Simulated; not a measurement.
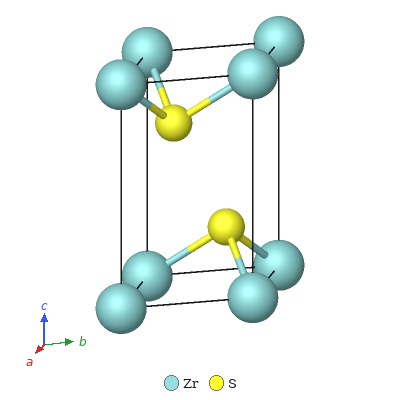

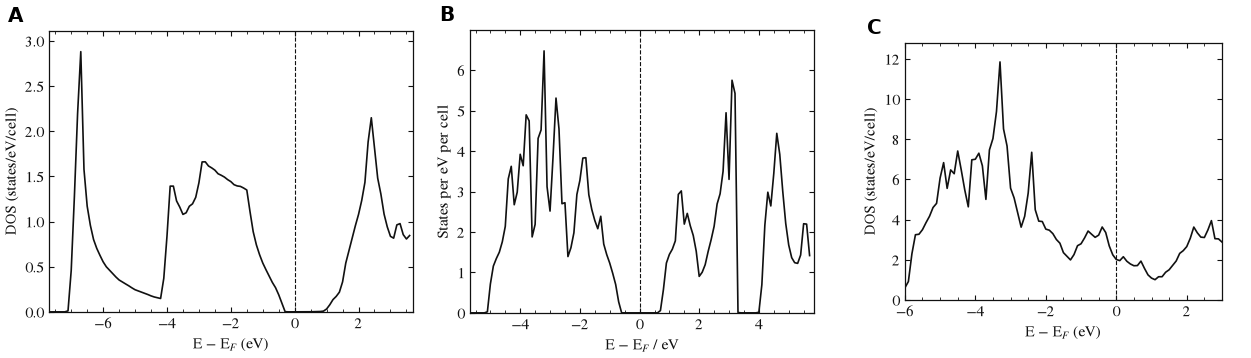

The first picture shows a structure, the second three computed total densities of states of different materials (energies from the Fermi level, put mid-gap where there is a gap). The structure was calculated with DFT r2SCAN, scalar-relativistic, plane waves, PAW, no spin polarisation.

Which plot belongs to the structure shown?

B. The structure is ZrS2, space group P-3m1 (No. 164), 3 atoms in the cell, and the calculation gives a gap of 1.4 eV. The others: A is GaAs, space group F-43m, 2 atoms in the cell (r2SCAN, gap 0.6 eV); C is Ge2Pt, space group Pnnm, 6 atoms in the cell (PBE, metal).

Time and hardware: 3 timed runs behind this (inputs of 2 to 6 atoms) took 56 s to 1.7 min of wall time each, on one thread of various AMD EPYC and Arm Neoverse processors. The hosts were shared with other jobs. The program was a development build.
